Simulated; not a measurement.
**HfO₂: geometry relaxation (part 3 of 3)**

HfO₂ (slab, 24 atoms in the cell); DFT PBE+D3(BJ), scalar-relativistic, plane waves, PAW, no spin polarisation; cutoff 420 eV, 2×3×1 k-mesh, Gaussian smearing of 0.05 eV. The structure derives from a Materials Project entry. The input holds or restrains some coordinates. It belongs to a series of runs on one base structure; here: clean slab, lower planes held.

Geometry of the input (Å; fractional positions):
```
7.1747  0.0000  0.0000
0.0000  6.3274  0.0000
0.0000  0.0000  20.7433
O  0.2500  0.5267  0.3857
O  0.7500  0.5267  0.3857
O  0.0000  0.9554  0.4006
O  0.5000  0.9554  0.4006
Hf 0.2500  0.8214  0.4288
Hf 0.7500  0.8214  0.4288
Hf 0.0000  0.3214  0.4288
Hf 0.5000  0.3214  0.4288
O  0.2500  0.1875  0.4569
O  0.7500  0.1875  0.4569
O  0.0000  0.6161  0.4719
O  0.5000  0.6161  0.4719
O  0.2500  0.8482  0.5281
O  0.7500  0.8482  0.5281
O  0.0000  0.2768  0.5431
O  0.5000  0.2768  0.5431
Hf 0.2500  0.1429  0.5712
Hf 0.7500  0.1429  0.5712
Hf 0.0000  0.6429  0.5712
Hf 0.5000  0.6429  0.5712
O  0.2500  0.5089  0.5994
O  0.7500  0.5089  0.5994
O  0.0000  0.9376  0.6143
O  0.5000  0.9376  0.6143
```

Output, continued:
```
--- Relaxed structure (7 steps of the walk, 7 accepted, 0 SCFs on fresh bases) ---
  F+E_penalty+E_count = -134889.41403235 eV   max|allowed force component| = 8.078e-3 eV/Å
  atoms:
    - { symbol: O, position: [0.25, 0.5267463581000001, 0.38566691160000005] }
    - { symbol: O, position: [0.7500000000000001, 0.5267463581000001, 0.38566691160000005] }
    - { symbol: O, position: [0.0, 0.9554113498000003, 0.4006432645] }
    - { symbol: O, position: [0.5, 0.9554113498000003, 0.4006432645] }
    - { symbol: Hf, position: [0.25, 0.8214384719000002, 0.42877005870000007] }
    - { symbol: Hf, position: [0.7500000000000001, 0.8214384719000002, 0.42877005870000007] }
    - { symbol: Hf, position: [0.0, 0.32143847190000013, 0.42877005870000007] }
    - { symbol: Hf, position: [0.5, 0.32143847190000013, 0.42877005870000007] }
    - { symbol: O, position: [0.25, 0.18746559400000007, 0.45689685290000004] }
    - { symbol: O, position: [0.7500000000000001, 0.18746559400000007, 0.45689685290000004] }
    - { symbol: O, position: [0.0, 0.6161305857000002, 0.4718732058] }
    - { symbol: O, position: [0.5, 0.6161305857000002, 0.4718732058] }
    - { symbol: O, position: [0.25, 0.843451457492985, 0.526846284132567] }
    - { symbol: O, position: [0.7500000000000001, 0.843451457492985, 0.526846284132567] }
    - { symbol: O, position: [-1.2104188349208529e-20, 0.2767261972517689, 0.5334924436939683] }
    - { symbol: O, position: [0.5, 0.2767261972517689, 0.5334924436939683] }
    - { symbol: Hf, position: [0.25, 0.1442602961727795, 0.564396288064492] }
    - { symbol: Hf, position: [0.7500000000000001, 0.1442602961727795, 0.564396288064492] }
    - { symbol: Hf, position: [1.4437342244706273e-18, 0.6576223229814424, 0.5700207485522586] }
    - { symbol: Hf, position: [0.5, 0.6576223229814424, 0.5700207485522586] }
    - { symbol: O, position: [0.25, 0.4994792101745431, 0.5996489823980103] }
    - { symbol: O, position: [0.7500000000000001, 0.4994792101745431, 0.5996489823980103] }
    - { symbol: O, position: [2.091875135041837e-18, 0.9589341340410831, 0.6098484855858278] }
    - { symbol: O, position: [0.5, 0.9589341340410831, 0.6098484855858278] }
```

Trajectory as extended XYZ (Å, eV, eV/Å), 7 frames, from step=1 to step=7:
```
24
Lattice="7.1747 0.0000 0.0000 0.0000 6.3274 0.0000 0.0000 0.0000 20.7433" Properties=species:S:1:pos:R:3:forces:R:3 step=1 energy=-134888.90654
O     1.7937    3.3329    8.0000    0.0000  -0.7053  -0.1161
O     5.3810    3.3329    8.0000    0.0000  -0.7053  -0.1161
O     0.0000    6.0453    8.3107    0.0000   0.9036  -0.6771
O     3.5874    6.0453    8.3107    0.0000   0.9036  -0.6771
Hf    1.7937    5.1976    8.8941    0.0000  -1.3521   0.4080
Hf    5.3810    5.1976    8.8941    0.0000  -1.3521   0.4080
Hf    0.0000    2.0339    8.8941    0.0000   1.4432   0.6014
Hf    3.5874    2.0339    8.8941    0.0000   1.4432   0.6014
O     1.7937    1.1862    9.4775    0.0000   0.0140   0.6035
O     5.3810    1.1862    9.4775    0.0000   0.0140   0.6035
O     0.0000    3.8985    9.7882    0.0000  -0.2665   0.4982
O     3.5874    3.8985    9.7882    0.0000  -0.2665   0.4982
O     1.7937    5.3668   10.9551    0.0000   0.2665  -0.4982
O     5.3810    5.3668   10.9551    0.0000   0.2665  -0.4982
O     0.0000    1.7517   11.2657    0.0000  -0.0140  -0.6035
O     3.5874    1.7517   11.2657    0.0000  -0.0140  -0.6035
Hf    1.7937    0.9040   11.8492    0.0000  -1.4432  -0.6014
Hf    5.3810    0.9040   11.8492    0.0000  -1.4432  -0.6014
Hf    0.0000    4.0678   11.8492    0.0000   1.3521  -0.4079
Hf    3.5874    4.0678   11.8492    0.0000   1.3521  -0.4079
O     1.7937    3.2201   12.4326    0.0000  -0.9036   0.6771
O     5.3810    3.2201   12.4326    0.0000  -0.9036   0.6771
O     0.0000    5.9324   12.7433    0.0000   0.7053   0.1161
O     3.5874    5.9324   12.7433    0.0000   0.7053   0.1161
24
Lattice="7.1747 0.0000 0.0000 0.0000 6.3274 0.0000 0.0000 0.0000 20.7433" Properties=species:S:1:pos:R:3:forces:R:3 step=2 energy=-134889.24745
O     1.7937    3.3329    8.0000    0.0000  -0.6804  -0.0866
O     5.3810    3.3329    8.0000    0.0000  -0.6804  -0.0866
O     0.0000    6.0453    8.3107    0.0000   0.9054  -0.6392
O     3.5874    6.0453    8.3107    0.0000   0.9054  -0.6392
Hf    1.7937    5.1976    8.8941    0.0000  -1.6907  -0.7419
Hf    5.3810    5.1976    8.8941    0.0000  -1.6907  -0.7419
Hf    0.0000    2.0339    8.8941    0.0000   1.5152   0.8332
Hf    3.5874    2.0339    8.8941    0.0000   1.5152   0.8332
O     1.7937    1.1862    9.4775    0.0000  -0.3324   0.4185
O     5.3810    1.1862    9.4775    0.0000  -0.3324   0.4185
O     0.0000    3.8985    9.7882    0.0000  -0.0002   0.6755
O     3.5874    3.8985    9.7882    0.0000  -0.0002   0.6755
O     1.7937    5.3252   10.9062    0.0000   0.0447   0.5776
O     5.3810    5.3252   10.9062    0.0000   0.0447   0.5776
O     0.0000    1.7335   11.1847    0.0000  -0.0825  -0.6592
O     3.5874    1.7335   11.1847    0.0000  -0.0825  -0.6592
Hf    1.7937    0.8331   11.7524    0.0000   0.6821   0.1492
Hf    5.3810    0.8331   11.7524    0.0000   0.6821   0.1492
Hf    0.0000    4.1289   11.8575    0.0000  -0.4185  -0.0347
Hf    3.5874    4.1289   11.8575    0.0000  -0.4185  -0.0347
O     1.7937    3.1595   12.4664    0.0000   0.3294  -0.0038
O     5.3810    3.1595   12.4664    0.0000   0.3294  -0.0038
O     0.0000    6.0234   12.7429    0.0000  -0.2706  -0.4845
O     3.5874    6.0234   12.7429    0.0000  -0.2706  -0.4845
24
Lattice="7.1747 0.0000 0.0000 0.0000 6.3274 0.0000 0.0000 0.0000 20.7433" Properties=species:S:1:pos:R:3:forces:R:3 step=3 energy=-134889.37156
O     1.7937    3.3329    8.0000    0.0000  -0.6696  -0.0629
O     5.3810    3.3329    8.0000    0.0000  -0.6696  -0.0629
O     0.0000    6.0453    8.3107    0.0000   0.9067  -0.6452
O     3.5874    6.0453    8.3107    0.0000   0.9067  -0.6452
Hf    1.7937    5.1976    8.8941    0.0000  -1.6354  -0.5501
Hf    5.3810    5.1976    8.8941    0.0000  -1.6354  -0.5501
Hf    0.0000    2.0339    8.8941    0.0000   1.4912   0.6933
Hf    3.5874    2.0339    8.8941    0.0000   1.4912   0.6933
O     1.7937    1.1862    9.4775    0.0000  -0.3231   0.3220
O     5.3810    1.1862    9.4775    0.0000  -0.3231   0.3220
O     0.0000    3.8985    9.7882    0.0000   0.1482   0.6019
O     3.5874    3.8985    9.7882    0.0000   0.1482   0.6019
O     1.7937    5.3462   10.9148    0.0000  -0.1786   0.2045
O     5.3810    5.3462   10.9148    0.0000  -0.1786   0.2045
O     0.0000    1.7478   11.1344    0.0000   0.0567  -0.3471
O     3.5874    1.7478   11.1344    0.0000   0.0567  -0.3471
Hf    1.7937    0.8696   11.7333    0.0000   0.2055   0.0237
Hf    5.3810    0.8696   11.7333    0.0000   0.2055   0.0237
Hf    0.0000    4.1288   11.8461    0.0000   0.0157  -0.1149
Hf    3.5874    4.1288   11.8461    0.0000   0.0157  -0.1149
O     1.7937    3.1814   12.4731    0.0000   0.0380  -0.0492
O     5.3810    3.1814   12.4731    0.0000   0.0380  -0.0492
O     0.0000    6.0369   12.6802    0.0000  -0.0564  -0.0748
O     3.5874    6.0369   12.6802    0.0000  -0.0564  -0.0748
24
Lattice="7.1747 0.0000 0.0000 0.0000 6.3274 0.0000 0.0000 0.0000 20.7433" Properties=species:S:1:pos:R:3:forces:R:3 step=4 energy=-134889.41161
O     1.7937    3.3329    8.0000    0.0000  -0.5982  -0.0321
O     5.3810    3.3329    8.0000    0.0000  -0.5982  -0.0321
O     0.0000    6.0453    8.3107    0.0000   0.8747  -0.6400
O     3.5874    6.0453    8.3107    0.0000   0.8747  -0.6400
Hf    1.7937    5.1976    8.8941    0.0000  -1.6352  -0.4063
Hf    5.3810    5.1976    8.8941    0.0000  -1.6352  -0.4063
Hf    0.0000    2.0339    8.8941    0.0000   1.4095   0.5300
Hf    3.5874    2.0339    8.8941    0.0000   1.4095   0.5300
O     1.7937    1.1862    9.4775    0.0000  -0.4326   0.1453
O     5.3810    1.1862    9.4775    0.0000  -0.4326   0.1453
O     0.0000    3.8985    9.7882    0.0000   0.3917   0.4717
O     3.5874    3.8985    9.7882    0.0000   0.3917   0.4717
O     1.7937    5.3403   10.9330    0.0000  -0.0334  -0.0439
O     5.3810    5.3403   10.9330    0.0000  -0.0334  -0.0439
O     0.0000    1.7434   11.0644    0.0000   0.0216   0.0028
O     3.5874    1.7434   11.0644    0.0000   0.0216   0.0028
Hf    1.7937    0.9141   11.7137    0.0000   0.0449  -0.0304
Hf    5.3810    0.9141   11.7137    0.0000   0.0449  -0.0304
Hf    0.0000    4.1669   11.8239    0.0000  -0.0004  -0.0023
Hf    3.5874    4.1669   11.8239    0.0000  -0.0004  -0.0023
O     1.7937    3.1580   12.4266    0.0000   0.0221   0.0622
O     5.3810    3.1580   12.4266    0.0000   0.0221   0.0622
O     0.0000    6.0722   12.6630    0.0000  -0.0655  -0.0551
O     3.5874    6.0722   12.6630    0.0000  -0.0655  -0.0551
24
Lattice="7.1747 0.0000 0.0000 0.0000 6.3274 0.0000 0.0000 0.0000 20.7433" Properties=species:S:1:pos:R:3:forces:R:3 step=5 energy=-134889.41279
O     1.7937    3.3329    8.0000    0.0000  -0.6375  -0.0346
O     5.3810    3.3329    8.0000    0.0000  -0.6375  -0.0346
O     0.0000    6.0453    8.3107    0.0000   0.9018  -0.6371
O     3.5874    6.0453    8.3107    0.0000   0.9018  -0.6371
Hf    1.7937    5.1976    8.8941    0.0000  -1.6594  -0.4716
Hf    5.3810    5.1976    8.8941    0.0000  -1.6594  -0.4716
Hf    0.0000    2.0339    8.8941    0.0000   1.4782   0.4992
Hf    3.5874    2.0339    8.8941    0.0000   1.4782   0.4992
O     1.7937    1.1862    9.4775    0.0000  -0.4336   0.1938
O     5.3810    1.1862    9.4775    0.0000  -0.4336   0.1938
O     0.0000    3.8985    9.7882    0.0000   0.3423   0.3860
O     3.5874    3.8985    9.7882    0.0000   0.3423   0.3860
O     1.7937    5.3353   10.9245    0.0000   0.0383   0.0345
O     5.3810    5.3353   10.9245    0.0000   0.0383   0.0345
O     0.0000    1.7556   11.0696    0.0000  -0.0299   0.0017
O     3.5874    1.7556   11.0696    0.0000  -0.0299   0.0017
Hf    1.7937    0.9105   11.7061    0.0000  -0.0265   0.0043
Hf    5.3810    0.9105   11.7061    0.0000  -0.0265   0.0043
Hf    0.0000    4.1570   11.8228    0.0000  -0.0097   0.0389
Hf    3.5874    4.1570   11.8228    0.0000  -0.0097   0.0389
O     1.7937    3.1655   12.4445    0.0000  -0.0424  -0.0297
O     5.3810    3.1655   12.4445    0.0000  -0.0424  -0.0297
O     0.0000    6.0611   12.6454    0.0000   0.0784   0.0146
O     3.5874    6.0611   12.6454    0.0000   0.0784   0.0146
24
Lattice="7.1747 0.0000 0.0000 0.0000 6.3274 0.0000 0.0000 0.0000 20.7433" Properties=species:S:1:pos:R:3:forces:R:3 step=6 energy=-134889.41398
O     1.7937    3.3329    8.0000    0.0000  -0.6203  -0.0335
O     5.3810    3.3329    8.0000    0.0000  -0.6203  -0.0335
O     0.0000    6.0453    8.3107    0.0000   0.8910  -0.6383
O     3.5874    6.0453    8.3107    0.0000   0.8910  -0.6383
Hf    1.7937    5.1976    8.8941    0.0000  -1.6562  -0.4365
Hf    5.3810    5.1976    8.8941    0.0000  -1.6562  -0.4365
Hf    0.0000    2.0339    8.8941    0.0000   1.4564   0.5046
Hf    3.5874    2.0339    8.8941    0.0000   1.4564   0.5046
O     1.7937    1.1862    9.4775    0.0000  -0.4383   0.1704
O     5.3810    1.1862    9.4775    0.0000  -0.4383   0.1704
O     0.0000    3.8985    9.7882    0.0000   0.3720   0.4463
O     3.5874    3.8985    9.7882    0.0000   0.3720   0.4463
O     1.7937    5.3371   10.9285    0.0000  -0.0028   0.0072
O     5.3810    5.3371   10.9285    0.0000  -0.0028   0.0072
O     0.0000    1.7513   11.0656    0.0000  -0.0016   0.0067
O     3.5874    1.7513   11.0656    0.0000  -0.0016   0.0067
Hf    1.7937    0.9134   11.7077    0.0000  -0.0018  -0.0095
Hf    5.3810    0.9134   11.7077    0.0000  -0.0018  -0.0095
Hf    0.0000    4.1615   11.8250    0.0000   0.0038  -0.0301
Hf    3.5874    4.1615   11.8250    0.0000   0.0038  -0.0301
O     1.7937    3.1598   12.4379    0.0000   0.0073   0.0091
O     5.3810    3.1598   12.4379    0.0000   0.0073   0.0091
O     0.0000    6.0690   12.6501    0.0000  -0.0097   0.0036
O     3.5874    6.0690   12.6501    0.0000  -0.0097   0.0036
24
Lattice="7.1747 0.0000 0.0000 0.0000 6.3274 0.0000 0.0000 0.0000 20.7433" Properties=species:S:1:pos:R:3:forces:R:3 step=7 energy=-134889.41403
O     1.7937    3.3329    8.0000    0.0000  -0.6212  -0.0335
O     5.3810    3.3329    8.0000    0.0000  -0.6212  -0.0335
O     0.0000    6.0453    8.3107    0.0000   0.8914  -0.6381
O     3.5874    6.0453    8.3107    0.0000   0.8914  -0.6381
Hf    1.7937    5.1976    8.8941    0.0000  -1.6553  -0.4351
Hf    5.3810    5.1976    8.8941    0.0000  -1.6553  -0.4351
Hf    0.0000    2.0339    8.8941    0.0000   1.4560   0.5077
Hf    3.5874    2.0339    8.8941    0.0000   1.4560   0.5077
O     1.7937    1.1862    9.4775    0.0000  -0.4374   0.1699
O     5.3810    1.1862    9.4775    0.0000  -0.4374   0.1699
O     0.0000    3.8985    9.7882    0.0000   0.3661   0.4307
O     3.5874    3.8985    9.7882    0.0000   0.3661   0.4307
O     1.7937    5.3369   10.9285    0.0000  -0.0021  -0.0065
O     5.3810    5.3369   10.9285    0.0000  -0.0021  -0.0065
O     0.0000    1.7510   11.0664    0.0000   0.0021  -0.0044
O     3.5874    1.7510   11.0664    0.0000   0.0021  -0.0044
Hf    1.7937    0.9128   11.7074    0.0000  -0.0014   0.0081
Hf    5.3810    0.9128   11.7074    0.0000  -0.0014   0.0081
Hf    0.0000    4.1611   11.8241    0.0000   0.0007   0.0057
Hf    3.5874    4.1611   11.8241    0.0000   0.0007   0.0057
O     1.7937    3.1604   12.4387    0.0000   0.0006  -0.0021
O     5.3810    3.1604   12.4387    0.0000   0.0006  -0.0021
O     0.0000    6.0676   12.6503    0.0000   0.0006  -0.0024
O     3.5874    6.0676   12.6503    0.0000   0.0006  -0.0024
```

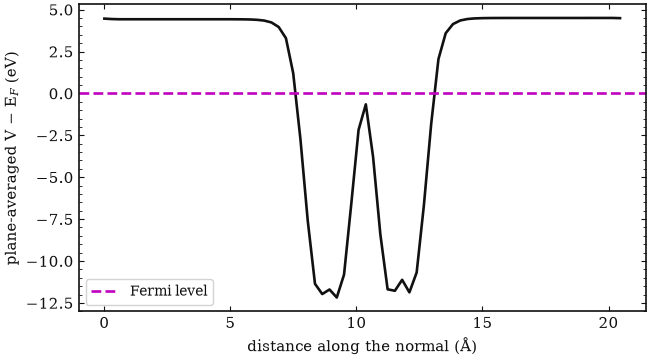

*Plane average of the electrostatic potential energy of an electron across the cell, from the Fermi level.*

The vacuum level lies 4.50 eV above the Fermi level on the upper side and 4.43 eV on the lower.

Summary:

```csv
quantity,value
outcome,converged under the restraints of the input
electrons treated,304
free energy,−134889.4140 eV
"vacuum level above the Fermi level, top face",4.50 eV
"vacuum level above the Fermi level, bottom face",4.43 eV
Fermi energy,1.735 eV
gap on the k-point mesh,3.82 eV
final volume,941.69 Å³
vacuum level above the Fermi level (upper face),4.50 eV
"largest force (length of the vector) at the end, held atoms and coordinates included",1.712 eV/Å
wall time,2.5 min (CPU time 8 min)
peak memory,2.6 GiB
```

Remarks:

Spin–orbit coupling is left out, which matters for Hf.
